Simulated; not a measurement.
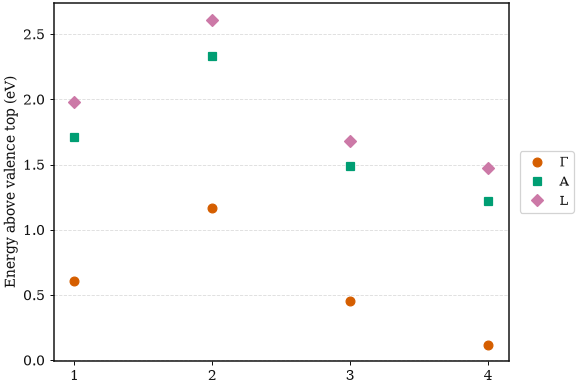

Lowest conduction level at each named k point, counted from the valence-band top at M, by several methods on one cell of Rb$_{3}$Sb, space group P6_3/mmc (No. 194), 8 atoms in the cell, relaxed with r2SCAN; a = 6.364 Å, c = 11.246 Å (hexagonal axes). All runs are without spin-orbit coupling and carry no moments.

Question: Which column is which method? They are r2SCAN, HSE06, PBE and PBE0.

Answer: 1 is HSE06; 2 is PBE0; 3 is r2SCAN; 4 is PBE.

| method | program | Γ (eV) | A (eV) | L (eV) |
| --- | --- | --- | --- | --- |
| PBE | unnamed code | 0.12 | 1.22 | 1.47 |
| r2SCAN | unnamed code | 0.45 | 1.49 | 1.68 |
| HSE06 | unnamed code | 0.61 | 1.71 | 1.98 |
| PBE0 | unnamed code | 1.17 | 2.33 | 2.61 |

Question: Does HSE06 shift these levels rigidly from PBE?

Answer: The shifts are +0.49 eV at Γ, +0.49 eV at A and +0.51 eV at L, and at points that aren't plotted +0.53 eV (M), +0.53 eV (K) and +0.52 eV (H): over the named points that both runs hold, a spread of 0.04 eV on a mean of 0.51 eV, so one shift describes them well.

Settings. PBE: built-in PAW set, 6×6×2 k mesh, 420 eV cutoff, Fermi-Dirac smearing of 0.02 eV. r2SCAN: built-in PAW set, 6×6×2 k mesh, 500 eV cutoff, Fermi-Dirac smearing of 0.02 eV. HSE06: built-in PAW set, 6×6×2 k mesh, 420 eV cutoff, Fermi-Dirac smearing of 0.02 eV. PBE0: built-in PAW set, 6×6×2 k mesh, 420 eV cutoff, fixed occupations.

These are four of the 5 methods that were run on this cell. The cell comes from a database of computed structures, and whether it is the stable form of this composition wasn't checked. Spin-orbit coupling is left out, which matters for Sb. r2SCAN, HSE06 and PBE0: the PAW data sets were made with another functional. LDA, GGA and most meta-GGA functionals understate gaps.

Wall time of the runs with 8 atoms in the input: r2SCAN single point, 26 s on 2 threads; PBE band structure, 35 s on 2 threads; HSE06 single point, 3.2 min on one NVIDIA H100 GPU, with 2 threads; PBE0 single point, 3.4 min on one NVIDIA H100 GPU, with 2 threads. They ran on 2 threads of AMD EPYC 7R13 (Zen 3), plus one NVIDIA H100 GPU for 2 of the runs. Each time covers all that its run computed. The hosts were shared with other jobs. The program was a development build.
